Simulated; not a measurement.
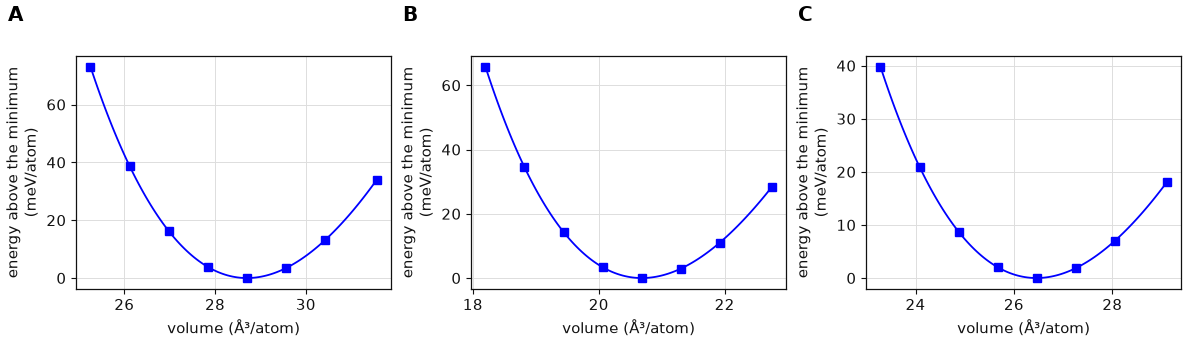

Each panel shows the energy above the minimum against volume for one of these solids: NaAg₂, Fd-3m (No. 227); Rb₂PdC₂, P-3m1 (No. 164); SrSnP, P4/nmm (No. 129).

Calculation: third-order Birch-Murnaghan fit to density functional energies at scaled volumes of the given relaxed cell, shape and atoms relaxed at each volume (as far as symmetry leaves them free); energies count from the fitted minimum; plane waves with PAW datasets, Γ-centred k mesh. Level: r2SCAN, no spin polarisation.

**Match the panels to the solids.**

A is SrSnP (energy above the minimum from 0.0 meV/atom to 73.1 meV/atom, V0 28.7 Å³/atom, B0 45.1 GPa); B is NaAg₂ (energy above the minimum from 0.0 meV/atom to 65.8 meV/atom, V0 20.68 Å³/atom, B0 53.9 GPa); C is Rb₂PdC₂ (energy above the minimum from 0.0 meV/atom to 39.8 meV/atom, V0 26.46 Å³/atom, B0 26.2 GPa).

Time and hardware: 24 of the runs behind this (inputs of 5 to 6 atoms) took 20 s to 2.9 min of wall time each (median 80 s), on 1 to 2 threads of various Arm Neoverse and Intel Xeon processors. The hosts were shared, and the program was a development build.
